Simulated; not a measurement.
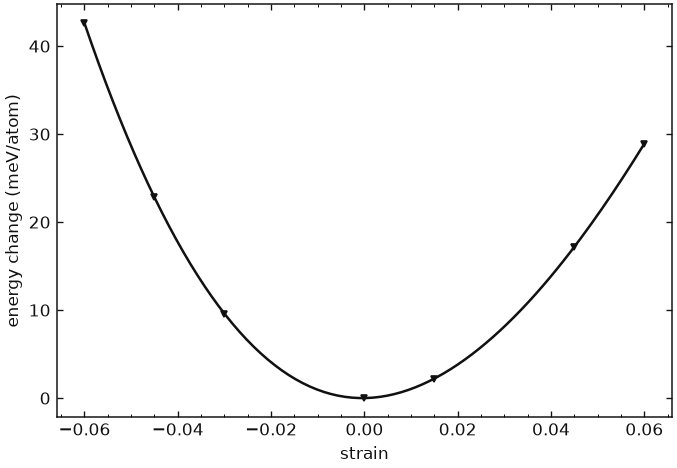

The plot gives the computed energy change against strain for Al₃Cu₂, space group P-3m1 (No. 164).

The given structure:
```yaml
crystal:
  lattice:
    - [4.09859, 0.00000, 0.00000]
    - [-2.04929, 3.54948, 0.00000]
    - [0.00000, 0.00000, 4.98210]
  atoms:
    - { symbol: Al, position: [0.00000, 0.00000, 0.00000] }
    - { symbol: Al, position: [0.33333, 0.66667, 0.35151] }
    - { symbol: Al, position: [0.66667, 0.33333, 0.64849] }
    - { symbol: Cu, position: [0.33333, 0.66667, 0.84229] }
    - { symbol: Cu, position: [0.66667, 0.33333, 0.15771] }
```

Computed with an electronic-structure code: homogeneous strain of a crystal along one Voigt pattern with engineering shear, fractional coordinates fixed, by plane-wave density functional theory with PAW datasets, free energies less that of the undisturbed cell; scalar-relativistic. Level: PBEsol, no spin polarisation.

```
       setting                                                          value
   wave cutoff                                                         420 eV
        k mesh                                                       12×12×10
   occupations                                                       Gaussian
smearing width                                                        0.15 eV
       k shift                                         (0, 0, 0) (mesh steps)
         start                                                        relaxed
strain pattern  (0, 1, 0, 0, 0, 0) (xx yy zz yz xz xy with engineering shear)
```

Question: Does the undistorted structure sit at the bottom of the curve?

Answer: Yes: the energy rises on both sides of the starting structure, which is therefore a minimum along this path.

Question: Which elastic constant follows from the slope of the stress, and how large is it?

Answer: The slope of stress against strain at the start, which at zero pressure is the clamped-ion constant C22, is 217 GPa.

Question: What does the calculation give for the second derivative of tensile stress?

Answer: −2180 GPa.

Run times: 7 of the runs behind this (PBEsol single point; inputs of 5 atoms) took 7.8 to 23 s of wall time each (median 17 s), on one thread of AMD EPYC 9R45 (Zen 5). Launch command: `dft run input.yaml --threads 1 --pin off --max-ram 2560MiB --backend cpu --events-out ev --progress --plain --runs-dir out`. The hosts were shared, so the times are rough. The program was a development build.
